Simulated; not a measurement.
**Geometry relaxation, with input and output: GaSe (part 1 of 2)**

System: GaSe (P6₃/mmc, 8 atoms in the cell).
Method: DFT, PBE, dispersion d3bj, plane waves, PAW, no spin polarisation.

The structure derives from an entry of the Crystallography Open Database. Figures and captions count atoms from 1; the log counts them from 0 in places.

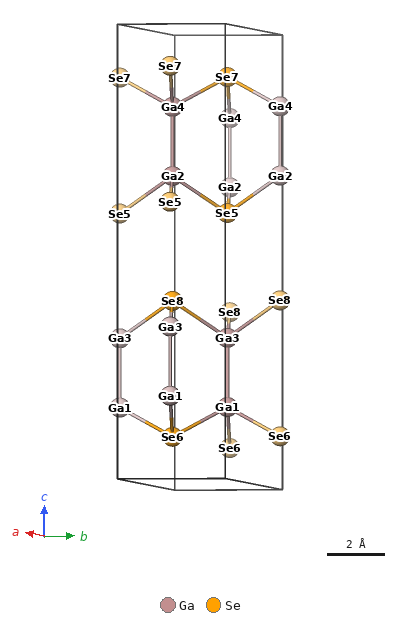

Fig. 1: The structure as given in the input (ball-and-stick view of the cell of the calculation, seen at an oblique angle; neighbours outside the cell are drawn fainter; atoms are numbered from 1 in the order of the input).

Key numbers

- outcome: converged
- space group (tolerance 0.01 Å): P6₃/mmc (194)
- electrons treated: 116
- free energy: −37015.2928 eV
- Fermi energy: 6.802 eV
- gap on the k-point mesh: 0.93 eV
- pressure: −0.65 GPa
- final volume: 203.53 Å³
- largest force (length of the vector) at the end: 0.003 eV/Å
- final cell: a = 3.788 Å, b = 3.788 Å, c = 16.377 Å, α = 90.00°, β = 90.00°, γ = 120.00°
- hardware: 1 thread of Intel Xeon @ 2.50GHz (Skylake/Cascade Lake), 189 GiB of memory available, shared host
- wall time: 41 s
- peak memory: 0.51 GiB

Settings chosen away from the usual ones: volume x 1.03, shape and atoms relaxed. These settings are looser than, or depart from, a standard set-up, so the numbers are not reference values for this system.

The input
```yaml
crystal:
  lattice:
    - [3.8077734732, 0.0, 0.0]
    - [-1.9038867366, 3.2976285596, 0.0]
    - [0.0, 0.0, 16.2085868566]
  atoms:
    - { symbol: Ga, position: [0.3333333333, 0.6666666667, 0.1739110012] }
    - { symbol: Ga, position: [0.6666666667, 0.3333333333, 0.6739110012] }
    - { symbol: Ga, position: [0.3333333333, 0.6666666667, 0.3260889988] }
    - { symbol: Ga, position: [0.6666666667, 0.3333333333, 0.8260889988] }
    - { symbol: Se, position: [0.3333333333, 0.6666666667, 0.600562549] }
    - { symbol: Se, position: [0.6666666667, 0.3333333333, 0.100562549] }
    - { symbol: Se, position: [0.3333333333, 0.6666666667, 0.899437451] }
    - { symbol: Se, position: [0.6666666667, 0.3333333333, 0.399437451] }
basis:
  ecutwfc: 420
kpoints:
  mp_grid: { grid: [6, 6, 1] }
hamiltonian:
  xc: pbe
  dispersion: d3bj
scf:
  occupations: { method: fixed }
output:
  forces: true
  stress: true
  eigenvalues: true
relax:
  adjacent_minimum: "off"
  f_tol: 0.01
  max_steps: 30
  cell: { stress_tol: 0.1, fix: [volume] }
```

Run as:
```bash
dft run input.yaml --threads 1 --pin off --max-ram 2560MiB --backend cpu --events-out ev --progress --plain --runs-dir out
```

What the program printed
```
Engine: dft, x86_64-unknown-linux-gnu
Pseudopotentials: kind: paw
Pseudopotential: Ga, paw, valence charge 13, recommended cutoff 420 eV (normal), Ga.paw
Pseudopotential: Se, paw, valence charge 16, recommended cutoff 420 eV (normal), Se.paw
Functional definition: PBE
  parameter kappa = 0.804
  parameter beta = 0.06672455060314922
  exchange = pbe_x(kappa = kappa, mu = beta*pi^2/3)
  correlation = pbe_c(beta = beta)
Crystal: 8 atoms, lattice volume = 203.525 Å³
Basis set: ecut = 420 eV, 3991 PW (Γ), exchange–correlation on 54×54×240 points (8 copies of the dense FFT grid, shifted against one another)
Bands: 70, of which v1, the nominal top of the filled ones, is band 58 counted from 1 (57 counted from 0)
Symmetry: 24 space group operations
Space group: P63/mmc (ITA 194), of the structure as read, at distance tolerance 5.9e-5 Å
k-points: 7 of 36
Non-local potential: Ga, projectors of the file, l = 0: 2, l = 1: 2, l = 2: 3, l = 3: 1
Non-local potential: Se, projectors of the file, l = 0: 2, l = 1: 2, l = 2: 3, l = 3: 1
PAW form: soft (Blöchl's): semilocal exchange-correlation on the pseudo side does not see the compensation charge
PAW one-centre angular grid: Ga, 590 points (default); XC on 64 Gauss nodes
PAW one-centre angular grid: Se, 590 points (default); XC on 64 Gauss nodes
Initial density: superposition of atomic densities (neutral atoms: chi_scale 0, normalization atom), corrected by the library's trained network
Initial wavefunctions: pseudopotential atomic-orbital guess
Functional: x = pbe(κ = 0.804, μ = 0.2195149727645171), c = pbe(β = 0.06672455060314922)
SCF iter   1: F=—  HF=-37015.278033 eV  |F-HF|=—  |Δ(HF+E_count)|=         —  Δρ=1.33e-3  dr2=2.20e-3  ethr=1.77e-3  ⟨swp⟩=4.6  Hψ=1480  notcnv=0  defer=67
preconditioner: auto → Resta (q_TF=auto, 2.484 Å⁻¹)  ε∞=3.5  [insulator: Δε(μ)=0.775 eV  Ē_g=14.481 eV  n_scr=66 (ndim 8)  ℏωp=22.7 eV  f_vac=0.110  ε∞_Penn≈3.5]
SCF iter   2: F=—  HF=-37015.274961 eV  |F-HF|=—  |Δ(HF+E_count)|=   3.07e-3  Δρ=7.40e-4  dr2=7.31e-4  ethr=1.90e-6  ⟨swp⟩=2.0  Hψ=987  notcnv=0  defer=70
SCF iter   3: F=—  HF=-37015.275099 eV  |F-HF|=—  |Δ(HF+E_count)|=   1.38e-4  Δρ=3.55e-4  dr2=1.69e-4  ethr=6.30e-7  ⟨swp⟩=2.0  Hψ=718  notcnv=0  defer=70
SCF iter   4: F=—  HF=-37015.275248 eV  |F-HF|=—  |Δ(HF+E_count)|=   1.49e-4  Δρ=1.06e-4  dr2=1.33e-5  ethr=1.46e-7  ⟨swp⟩=2.0  Hψ=575  notcnv=0  defer=64
SCF iter   5: F=—  HF=-37015.275273 eV  |F-HF|=—  |Δ(HF+E_count)|=   2.49e-5  Δρ=3.09e-5  dr2=3.13e-6  ethr=1.15e-8  ⟨swp⟩=2.0  Hψ=845  notcnv=0  defer=51
SCF iter   6: F=—  HF=-37015.275276 eV  |F-HF|=—  |Δ(HF+E_count)|=   3.01e-6  Δρ=1.39e-5  dr2=4.85e-7  ethr=2.70e-9  ⟨swp⟩=2.0  Hψ=705  notcnv=0  defer=51
SCF iter   7: F=-37015.275277 eV  HF=-37015.275277 eV  |F-HF|=3.74e-8  |Δ(HF+E_count)|=   8.90e-7  Δρ=5.17e-6  dr2=6.12e-8  ethr=8.62e-11  ⟨swp⟩=10.1  Hψ=2480  notcnv=0
SCF 1 converged in 7 iterations: F = -37015.275277 eV  dr2 = 6.12e-8
  greatest PAW one-centre occupation: 1.000 electrons in one spin orbital (limit 2), on the Se atom at site 7 (counted from 0), in its partial waves of l = 2
relax step   1: F+E_penalty+E_count = -37015.27527722 eV  Δ(F+E_penalty+E_count) = +0.000e0 eV  max|allowed force component| = 2.054e-1 eV/Å  Δτ_max = 0.0000 Å  P = -1.590 GPa  Ω = 203.525 Å³  fix = [volume]  reactions: volume -1.590 GPa  (7 SCF iters, dr2 threshold 1.00e-7 eV, accepted)
Basis set: ecut = 420 eV, 3979 PW (Γ), exchange–correlation on 54×54×240 points (8 copies of the dense FFT grid, shifted against one another)
Initial density: handed on by an earlier stage of this run
Initial wavefunctions: those handed on with the density
iter 1 solved again at ethr=2.36e-5 eV; its pass at ethr=3.10e-3 eV (dr2=2.74e-2 eV) is discarded
SCF iter   1: F=—  HF=-37015.299068 eV  |F-HF|=—  |Δ(HF+E_count)|=         —  Δρ=4.41e-3  dr2=2.68e-2  ethr=2.36e-5  ⟨swp⟩=2.0  Hψ=2032  notcnv=0  defer=70
preconditioner: auto → Resta (q_TF=auto, 2.484 Å⁻¹)  ε∞=3.4  [insulator: Δε(μ)=0.929 eV  Ē_g=14.552 eV  n_scr=66 (ndim 8)  ℏωp=22.7 eV  f_vac=0.125  ε∞_Penn≈3.4]
SCF iter   2: F=—  HF=-37015.291602 eV  |F-HF|=—  |Δ(HF+E_count)|=   7.47e-3  Δρ=2.06e-3  dr2=5.32e-3  ethr=2.31e-5  ⟨swp⟩=2.1  Hψ=535  notcnv=0  defer=69
SCF iter   3: F=—  HF=-37015.290809 eV  |F-HF|=—  |Δ(HF+E_count)|=   7.93e-4  Δρ=3.47e-4  dr2=3.05e-4  ethr=4.59e-6  ⟨swp⟩=2.4  Hψ=792  notcnv=0  defer=70
SCF iter   4: F=—  HF=-37015.290885 eV  |F-HF|=—  |Δ(HF+E_count)|=   7.66e-5  Δρ=1.75e-4  dr2=6.94e-5  ethr=2.63e-7  ⟨swp⟩=2.0  Hψ=859  notcnv=0  defer=66
SCF iter   5: F=—  HF=-37015.290908 eV  |F-HF|=—  |Δ(HF+E_count)|=   2.23e-5  Δρ=9.83e-5  dr2=2.15e-5  ethr=5.99e-8  ⟨swp⟩=2.0  Hψ=705  notcnv=0  defer=65
SCF iter   6: F=—  HF=-37015.290908 eV  |F-HF|=—  |Δ(HF+E_count)|=   4.01e-7  Δρ=2.50e-5  dr2=2.35e-6  ethr=1.85e-8  ⟨swp⟩=2.0  Hψ=705  notcnv=0  defer=67
SCF iter   7: F=-37015.290911 eV  HF=-37015.290910 eV  |F-HF|=3.18e-7  |Δ(HF+E_count)|=   2.34e-6  Δρ=9.90e-6  dr2=3.18e-7  ethr=6.90e-10  ⟨swp⟩=10.0  Hψ=2542  notcnv=0
SCF 2 converged in 7 iterations: F = -37015.290911 eV  dr2 = 3.18e-7
  greatest PAW one-centre occupation: 1.000 electrons in one spin orbital (limit 2), on the Se atom at site 6 (counted from 0), in its partial waves of l = 2
relax step   2: F+E_penalty+E_count = -37015.29091070 eV  Δ(F+E_penalty+E_count) = -1.563e-2 eV  max|allowed force component| = 7.826e-2 eV/Å  Δτ_max = 0.0553 Å  P = -0.466 GPa  Ω = 203.525 Å³  energy of the carried Pulay correction = +2.282e-17 eV  fix = [volume]  reactions: volume -0.466 GPa  (7 SCF iters, dr2 threshold 8.00e-7 eV, accepted)
iter 1 solved again at ethr=1.04e-6 eV; its pass at ethr=3.10e-3 eV (dr2=1.20e-3 eV) is discarded
SCF iter   1: F=—  HF=-37015.293182 eV  |F-HF|=—  |Δ(HF+E_count)|=         —  Δρ=6.45e-4  dr2=1.19e-3  ethr=1.04e-6  ⟨swp⟩=2.3  Hψ=1787  notcnv=0  defer=70
preconditioner: auto → Resta (q_TF=auto, 2.484 Å⁻¹)  ε∞=3.4  [insulator: Δε(μ)=0.926 eV  Ē_g=14.543 eV  n_scr=66 (ndim 8)  ℏωp=22.7 eV  f_vac=0.123  ε∞_Penn≈3.4]
SCF iter   2: F=—  HF=-37015.292862 eV  |F-HF|=—  |Δ(HF+E_count)|=   3.20e-4  Δρ=2.94e-4  dr2=1.91e-4  ethr=1.03e-6  ⟨swp⟩=2.0  Hψ=532  notcnv=0  defer=68
SCF iter   3: F=—  HF=-37015.292807 eV  |F-HF|=—  |Δ(HF+E_count)|=   5.47e-5  Δρ=8.83e-5  dr2=2.27e-5  ethr=1.65e-7  ⟨swp⟩=2.6  Hψ=706  notcnv=0  defer=56
SCF iter   4: F=—  HF=-37015.292805 eV  |F-HF|=—  |Δ(HF+E_count)|=   2.40e-6  Δρ=3.53e-5  dr2=3.24e-6  ethr=1.96e-8  ⟨swp⟩=2.0  Hψ=835  notcnv=0  defer=62
SCF iter   5: F=—  HF=-37015.292804 eV  |F-HF|=—  |Δ(HF+E_count)|=   6.96e-7  Δρ=1.63e-5  dr2=5.81e-7  ethr=2.80e-9  ⟨swp⟩=2.0  Hψ=795  notcnv=0  defer=63
SCF iter   6: F=-37015.292804 eV  HF=-37015.292804 eV  |F-HF|=4.34e-8  |Δ(HF+E_count)|=   5.06e-8  Δρ=4.77e-6  dr2=7.48e-8  ethr=3.30e-10  ⟨swp⟩=9.3  Hψ=2472  notcnv=0
SCF 3 converged in 6 iterations: F = -37015.292804 eV  dr2 = 7.48e-8
relax step   3: F+E_penalty+E_count = -37015.29280397 eV  Δ(F+E_penalty+E_count) = -1.893e-3 eV  max|allowed force component| = 3.435e-3 eV/Å  Δτ_max = 0.0081 Å  P = -0.649 GPa  Ω = 203.525 Å³  energy of the carried Pulay correction = +2.282e-17 eV  fix = [volume]  reactions: volume -0.649 GPa  (6 SCF iters, dr2 threshold 3.83e-7 eV, accepted)
Initial wavefunctions: pseudopotential atomic-orbital guess (no wavefunctions were taken with the density)
iter 1 solved again at ethr=1.32e-7 eV; its pass at ethr=3.10e-3 eV (dr2=1.54e-4 eV) is discarded
SCF iter   1: F=—  HF=-37015.286482 eV  |F-HF|=—  |Δ(HF+E_count)|=         —  Δρ=3.09e-4  dr2=5.24e-6  ethr=1.32e-7  ⟨swp⟩=2.4  Hψ=2447  notcnv=0  defer=70
preconditioner: auto → Resta (q_TF=auto, 2.484 Å⁻¹)  ε∞=3.4  [insulator: Δε(μ)=0.935 eV  Ē_g=14.552 eV  n_scr=66 (ndim 8)  ℏωp=22.7 eV  f_vac=0.123  ε∞_Penn≈3.4]
SCF iter   2: F=—  HF=-37015.291198 eV  |F-HF|=—  |Δ(HF+E_count)|=   4.72e-3  Δρ=1.56e-4  dr2=1.09e-6  ethr=4.52e-9  ⟨swp⟩=2.3  Hψ=603  notcnv=0  defer=56
SCF iter   3: F=—  HF=-37015.292805 eV  |F-HF|=—  |Δ(HF+E_count)|=   1.61e-3  Δρ=2.01e-5  dr2=4.27e-8  ethr=9.37e-10  ⟨swp⟩=2.7  Hψ=568  notcnv=0  defer=63
SCF iter   4: F=—  HF=-37015.292832 eV  |F-HF|=—  |Δ(HF+E_count)|=   2.70e-5  Δρ=1.73e-6  dr2=5.03e-9  ethr=3.68e-11  ⟨swp⟩=2.0  Hψ=842  notcnv=0  defer=63
SCF iter   5: F=—  HF=-37015.292832 eV  |F-HF|=—  |Δ(HF+E_count)|=   1.30e-7  Δρ=6.01e-7  dr2=1.06e-9  ethr=4.34e-12  ⟨swp⟩=2.0  Hψ=840  notcnv=0  defer=63
SCF iter   6: F=-37015.292832 eV  HF=-37015.292832 eV  |F-HF|=8.73e-11  |Δ(HF+E_count)|=   1.78e-9  Δρ=2.87e-7  dr2=2.89e-10  ethr=1.00e-12  ⟨swp⟩=10.4  Hψ=2421  notcnv=0
SCF 4 converged in 6 iterations: F = -37015.292832 eV  dr2 = 2.89e-10
relax step   4: F+E_penalty+E_count = -37015.29283171 eV  Δ(F+E_penalty+E_count) = -2.774e-5 eV  max|allowed force component| = 3.464e-3 eV/Å  Δτ_max = 0.0000 Å  P = -0.649 GPa  Ω = 203.525 Å³  fix = [volume]  reactions: volume -0.649 GPa  stress off target by 1.28e-2 GPa on what of the cell is left free  SCF on the basis re-selected at this cell (its energy is not comparable with the rows above)  (6 SCF iters)
```

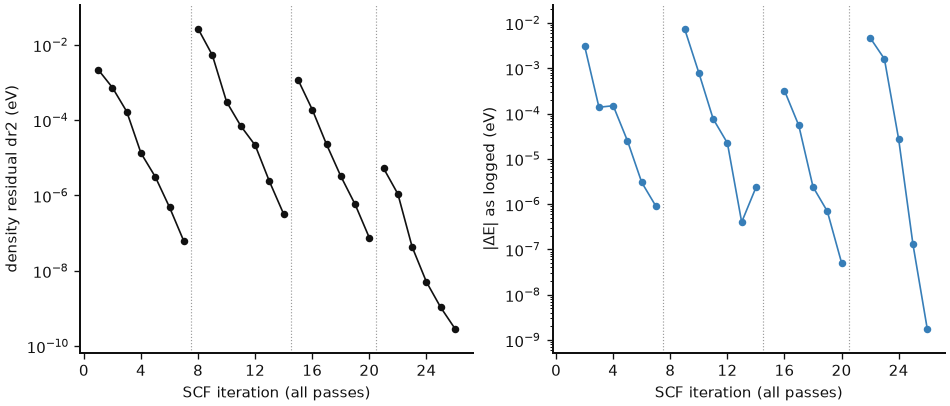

Fig. 2: Convergence of the self-consistent field: density residual dr2 and size of the energy change against the SCF iteration. The dotted lines part the SCF passes of the relaxation: geometry steps, rejected trials and re-solves on a re-selected basis. The passes take 7, 7, 6 and 6 iterations.

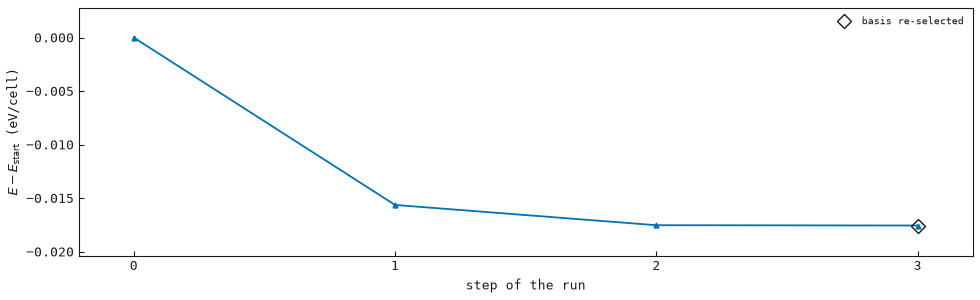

Fig. 3: Progress of the relaxation, step by step (the first geometry is step 0 here and step 1 in the log).
